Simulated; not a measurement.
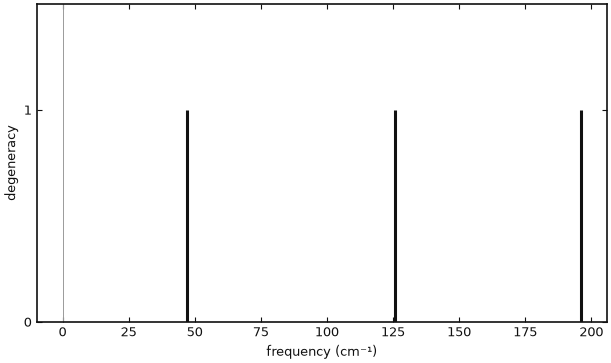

The plot gives the computed zone-centre optical phonon frequencies (the three acoustic modes are left out).

Computed with an electronic-structure code: harmonic phonon frequencies at the zone centre with atoms at rest in the given cell, without the long-range term of polar modes, the three translations left out, imaginary frequencies are negative; plane waves with PAW datasets, Γ-centred k mesh. Level: LDA, no spin polarisation.

Question: For which of these solids was it computed?
A. LiZn, Fd-3m (No. 227), 13.1 Å³/atom
B. Ga, C2/c (No. 15), 17.3 Å³/atom
C. TiCd, P4/nmm (No. 129), 17.5 Å³/atom

Answer: B, Ga: modes from 46.9 to 196.1 cm⁻¹. The others give: LiZn, modes from 156.9 to 430.8 cm⁻¹; TiCd, modes from 66.7 to 274.3 cm⁻¹.

For Ga, limits of the calculation: metal sensitive to the k mesh.

For LiZn, limits of the calculation: metal sensitive to the k mesh.

For TiCd, limits of the calculation: metal sensitive to the k mesh.

Cost: 3 timed runs behind this (LDA phonon) needed 41 s to 3.5 min of wall time each, on one thread of various AMD EPYC and Arm Neoverse processors. The hosts were shared with other jobs. The program was a development build.
